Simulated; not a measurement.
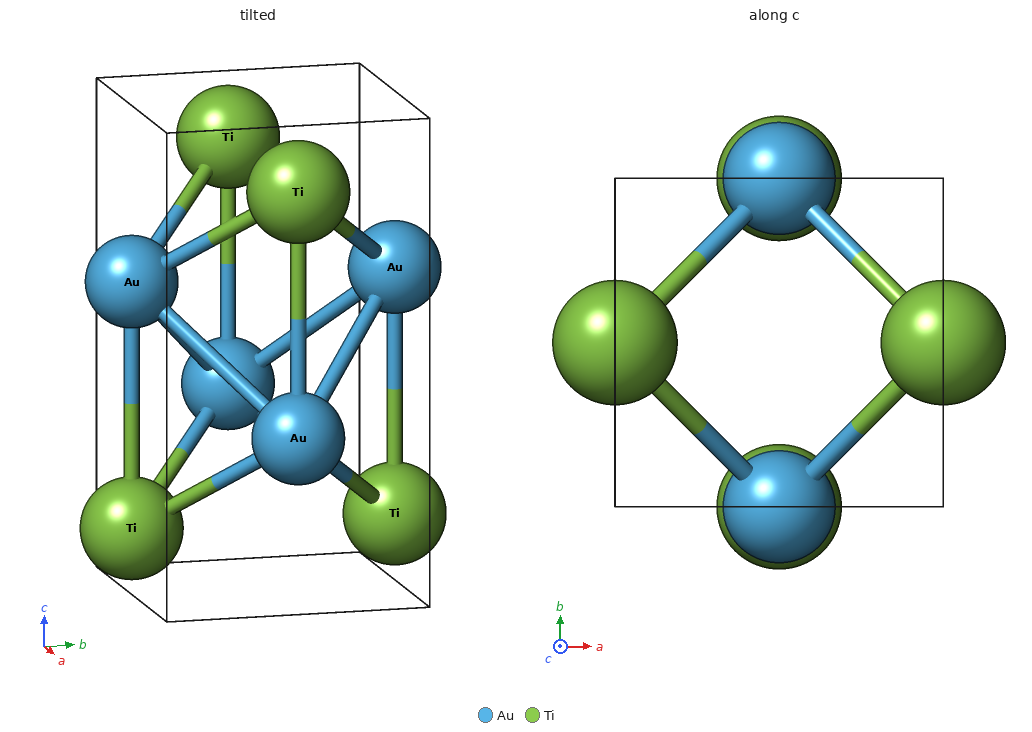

TiAu, space group P4/nmm (No. 129), a = 3.322 Å, b = 3.322 Å, c = 6.103 Å, α = 90.00°, β = 90.00°, γ = 90.00°. The image is a ball-and-stick drawing of a crystal, viewed slightly off an axis and along the c axis. The frame is the conventional unit cell; atoms at its boundary are shown with their periodic copies. This one geometry was run with four functionals. The cell is a structure listed in the Materials Project. Other forms of this composition are known.

Alike in all runs: unnamed code; potentials built-in PAW; cutoff 420 eV; k mesh 5 × 5 × 3 on the run's cell of 4 atoms; occupations fermi-dirac, width 0.05 eV; no spin polarisation; no spin-orbit coupling. All runs are metallic.

| level | pressure (GPa) |
| --- | --- |
| PBE0 | -1.2 |
| PBEsol | -3.7 |
| HSE06 | ? |
| LDA | -8.1 |

**What does HSE06 give?**

Pressure -1.1 GPa. That is the highest pressure of all.

**Order the levels by the equilibrium volume that these pressures point to, smallest first.**

LDA (-8.1 GPa), PBEsol (-3.7 GPa), PBE0 (-1.2 GPa), HSE06 (-1.1 GPa). A higher pressure at one volume points to a larger equilibrium volume, as long as the bulk moduli are alike; rows a few tenths of a GPa apart can't be told apart.

Notes on single rows: PBE0 and HSE06: the k mesh is coarse (spacing up to 0.38 Å⁻¹), so the values aren't converged, least of all with exact exchange; PBE0, PBEsol, HSE06 and LDA: the k mesh is coarse (spacing up to 0.38 Å⁻¹), so the values aren't converged.

Caveat: rows whose functional differs from that of their potentials carry a shift in pressure and volume, which can reorder them; spin-orbit coupling is left out, which matters for Au, if less for volumes and forces than for levels.

Run times: 4 timed runs behind this (inputs of 4 atoms) took 2.3 to 28 s of wall time each, on 2 threads of Intel Xeon Platinum 8488C (Sapphire Rapids). Launch command: `dft run input.yaml --threads 2 --pin off --max-ram 5632MiB --backend cpu --events-out ev --progress --plain --runs-dir out`. The hosts were shared, so the times are rough. The program was a development build.
